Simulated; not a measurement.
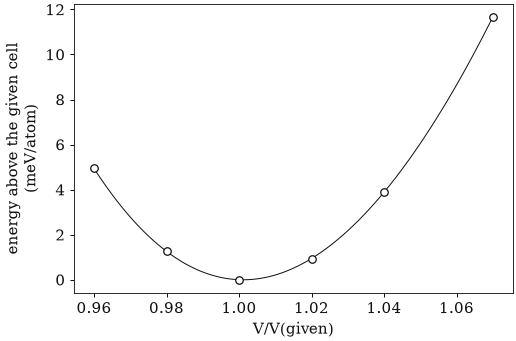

The figure shows the energy above the given cell against V/V(given).

Method: plane-wave density functional theory, PAW datasets, Gaussian smearing 0.05 eV: equation of state, the given cell scaled in volume with shape and atoms relaxed at each volume; third-order Birch-Murnaghan fit. Level: r2SCAN, no spin polarisation.

For which of these solids was it computed?
A. LaH₃, I4/mmm (No. 139), 10.8 Å³/atom
B. ZrO₂, Fm-3m (No. 225), 11.0 Å³/atom
C. BiPd, F-43m (No. 216), 29.1 Å³/atom

A, LaH₃: energy above the given cell from 0.00 meV/atom to 11.66 meV/atom, V0 10.81 Å³/atom, B0 81.1 GPa. The others give: BiPd, energy above the given cell from 0.00 meV/atom to 25.22 meV/atom, V0 29.08 Å³/atom, B0 65.3 GPa; ZrO₂, energy above the given cell from 0.00 meV/atom to 38.40 meV/atom, V0 10.99 Å³/atom, B0 257 GPa.

Cost: 18 of the runs behind this (inputs of 2 to 4 atoms) took 0.77 to 35 s of wall time each (median 5.8 s), on 2 to 4 threads of Arm Neoverse V2. The hosts were shared, and the program was a development build.
